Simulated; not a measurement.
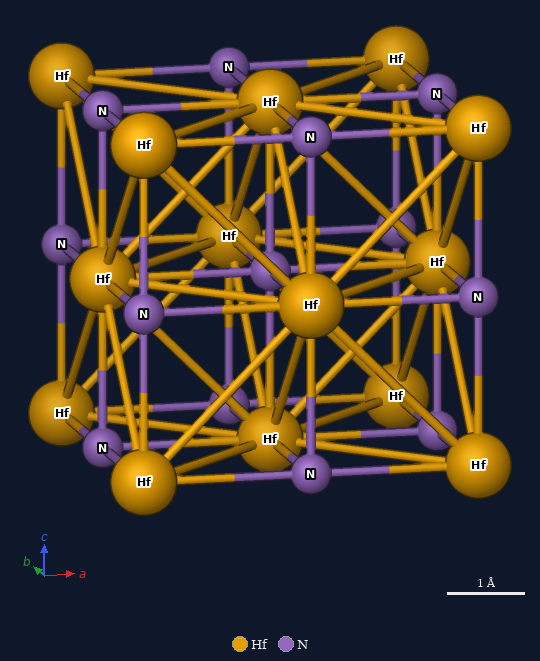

Lattice vibrations of crystalline HfN relaxed at 1 GPa, space group Fm-3m (No. 225), at the zone centre. A ball-and-stick model of the conventional cell (4 times the calculation's cell), seen slightly off an axis. Lengths and directions refer to the drawn axes.

Method: DFT PBEsol, scalar-relativistic, plane waves, PAW. Settings: plane-wave cutoff 420 eV; k-point mesh 16 × 16 × 16; occupations fermi dirac; smearing width 0.15 eV; target pressure 1 GPa; no spin polarisation.

The frequencies depend somewhat on the k-mesh and the smearing.

Question: Which optical modes does it have, at what frequencies, and is it stable there?

Answer: The calculation's cell holds 2 atoms, so there are 3 optical modes, in 1 level. The optical modes span T₁u. No level is unstable.

```
level  symmetry  frequency (cm⁻¹)         activity
    1       T₁u               504  infrared-active
```

In this calculation the crystal has no gap, so free carriers would screen its infrared response.

The modes drawn as arrows (one member of each degenerate set):

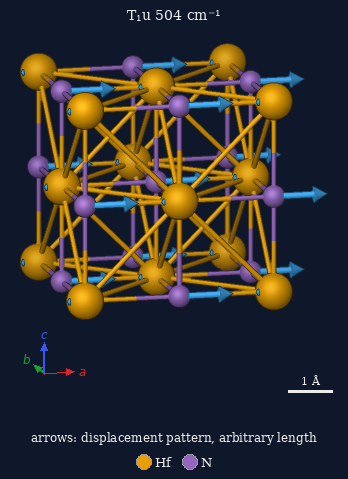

Time and hardware: the PBEsol phonon run behind this took 55 s of wall time on one thread of Arm Neoverse V1, with a peak memory of 0.77 GiB. Launch command: `dft run input.yaml --threads 1 --pin off --max-ram 3072MiB --backend cpu --events-out ev --progress --plain --runs-dir out`. The host was shared with other jobs. The program was a development build.
